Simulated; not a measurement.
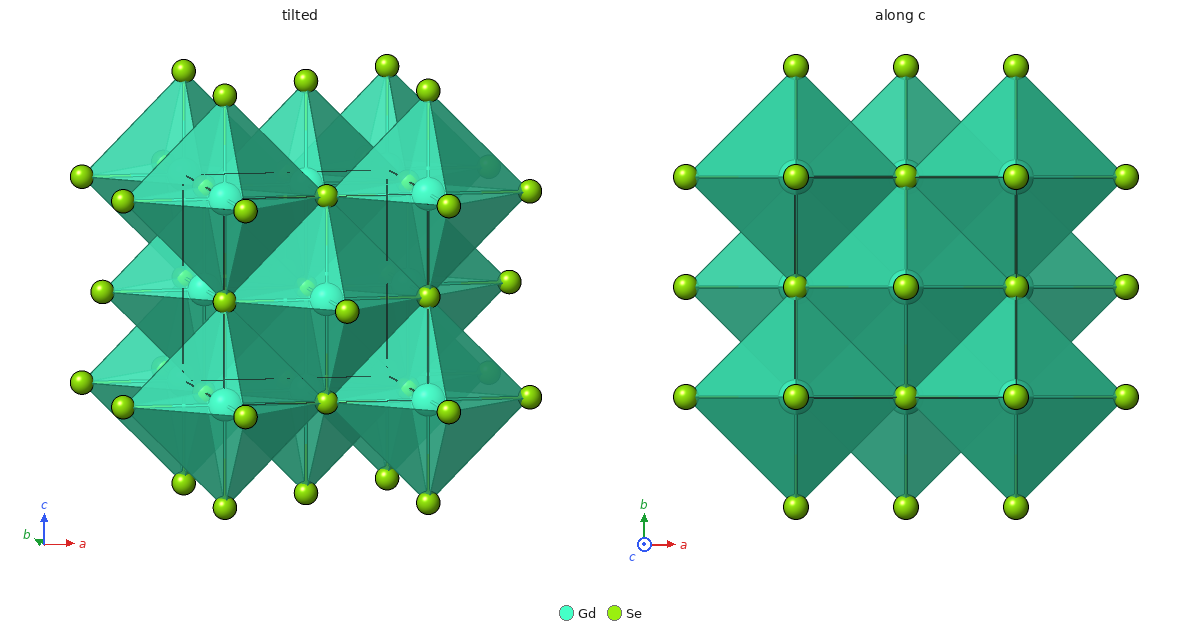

The structure above is drawn in polyhedral style and viewed slightly off an axis and along the c axis. The parallelepiped is the conventional unit cell. Some neighbours outside the box are added. Cell: a = 5.82 Å, b = 5.82 Å, c = 5.82 Å, α = 90.00°, β = 90.00°, γ = 90.00°.

The model is a structure as deposited in the Crystallography Open Database, scaled to 102.7 % of the listed volume; its atoms and cell weren't optimised. It was the input of a calculation with the program.

### Summary of the structure:

This is GdSe. Space group: Fm-3m (No. 225). Lattice: face-centred cubic. Type of structure: rock salt (NaCl type). With Z = 4, the cell contains 4 Gd, 4 Se. The polyhedra are GdSe6 octahedra; they share corners and edges. Each Gd atom is coordinated by six Se in an octahedral arrangement at about 2.9 Å. Each Se has six Gd in an octahedral arrangement at about 2.9 Å.

Run with an electronic-structure code, DFT, PAW plane waves, PBE and these settings: wavefunction cutoff 420 eV, k-points about 0.31 Å⁻¹ apart, Fermi-Dirac smearing of 0.029 eV, collinear spins.

### Which atoms carry magnetic moments in this run, and how do they order?

The state reached is antiferromagnetic. Sizes: Gd 6.8 μB; net moment 0.0 μB in the run's cell of 4 atoms.

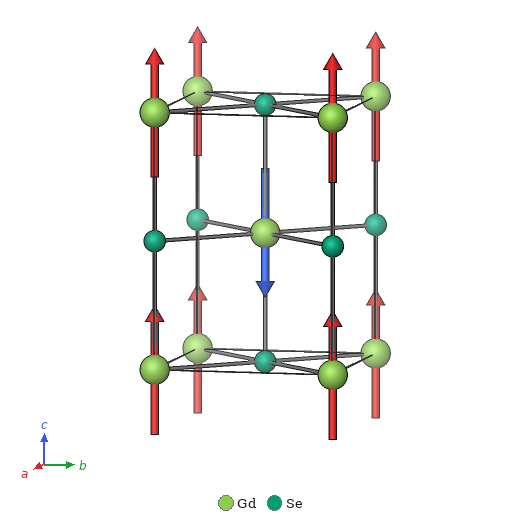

Site moments above 0.25 μB as arrows, small induced ones on non-metal atoms left out (red along the largest or up, blue against, purple across). The run's cell of 4 atoms is drawn in a reduced setting, so axes and origin can differ from the first picture.

### Metal, semiconductor or insulator?

A metal: bands cross the Fermi level.

### What charge does Bader's analysis assign to each element?

Gd +1.47 e; Se -1.47 e.

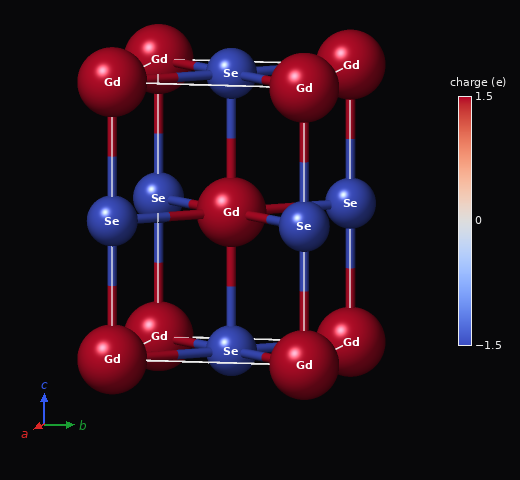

The atoms coloured by those charges. The run's cell of 4 atoms is drawn in a reduced setting, so axes and origin can differ from the first picture.

### Can this geometry be taken as optimised?

No. All forces vanish to within 0.01 eV/Å. The pressure is 1.1 GPa, so the cell would expand.

Run time: the run behind this (4 atoms in its input) took 86 s on one thread (processor not recorded). The program was a development build.
